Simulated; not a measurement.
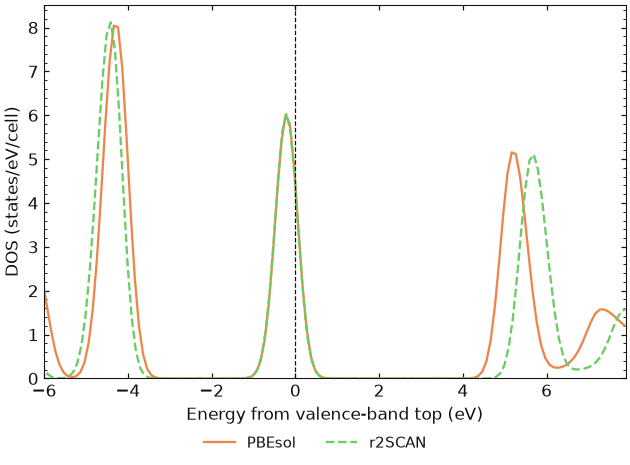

Total densities of states of CSO, space group Cm (No. 8), 3 atoms in the primitive cell (a = 4.46 Å, b = 4.46 Å, c = 4.24 Å, α = 97.34°, β = 97.34°, γ = 108.73°), by two methods on the same cell. The DOS curves are built from the levels of the k mesh with Gaussians 0.55 eV wide, which also blur the band edges; ripples of that width can come from the mesh. Each is counted from its own valence-band top.

### How do the methods compare?

PBEsol gives a gap of 4.88 eV and r2SCAN gives a gap of 5.35 eV.

Settings. PBEsol: built-in PAW, no spin polarisation, no spin-orbit coupling, 7×7×7 k mesh, 420 eV cutoff, Fermi-Dirac smearing of 0.05 eV. r2SCAN: built-in PAW, no spin polarisation, no spin-orbit coupling, 7×7×7 k mesh, 500 eV cutoff, Fermi-Dirac smearing of 0.05 eV.

Gaps are the smallest over all k points computed. The PAW data sets were made with another functional. LDA, GGA and most meta-GGA functionals understate gaps. The cell comes from a database of computed structures, and whether it is the stable form of this composition wasn't checked.

Wall-clock times with 3 atoms in the input: PBEsol band structure, 21 s on 2 threads of Arm Neoverse N1; r2SCAN band structure, 29 s on 2 threads of Arm Neoverse V1. The times give a sense of scale, and aren't a controlled comparison. The hosts were shared with other jobs. The program was a development build.
